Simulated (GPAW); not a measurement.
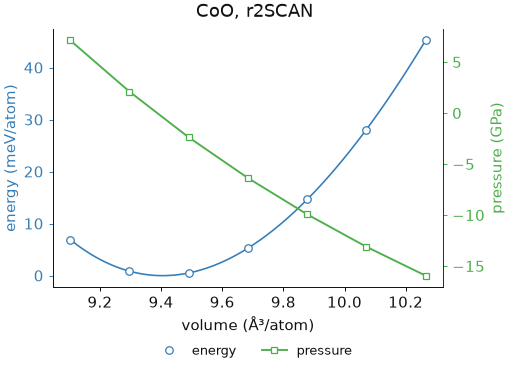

The plot gives the computed energy and pressure against volume for CoO, space group Fm-3m (No. 225).

Cell as given: a = 3.014 Å, b = 3.014 Å, c = 3.014 Å, α = 60.00°, β = 60.00°, γ = 60.00°; 2 atoms.

How it was computed, with GPAW 26.7.0: PAW DFT in plane waves, on a grid or in atomic orbitals, collinear spins; energies at scaled volumes of the given cell, shape and fractions fixed, counted from the fit's minimum, third-order Birch-Murnaghan fit. Level: r2SCAN, collinear spin.

k mesh 11×11×11; occupations Fermi–Dirac; smearing width 0.05 eV; potentials GPAW PAW data sets (gpaw data 1.2.1); wave cutoff 800 eV; program settings basis pw.

The numbers behind the figure:

| volume (Å³/atom) | energy (meV/atom) | pressure (GPa) |
| --- | --- | --- |
| 9.10 | 6.92 | 7.13 |
| 9.30 | 0.85 | 2.11 |
| 9.49 | 0.52 | −2.37 |
| 9.68 | 5.28 | −6.36 |
| 9.88 | 14.65 | −9.92 |
| 10.07 | 28.09 | −13.10 |
| 10.27 | 45.24 | −15.93 |

Note: the fit and the printed pressures may not fully agree, or the minimum may lie near the end of the range.

Cost: the r2SCAN equation of state behind this (2 atoms in its input) took 2.8 min of wall time on 4 MPI ranks of Arm Neoverse V2. The host was shared with other jobs, which can slow a run.
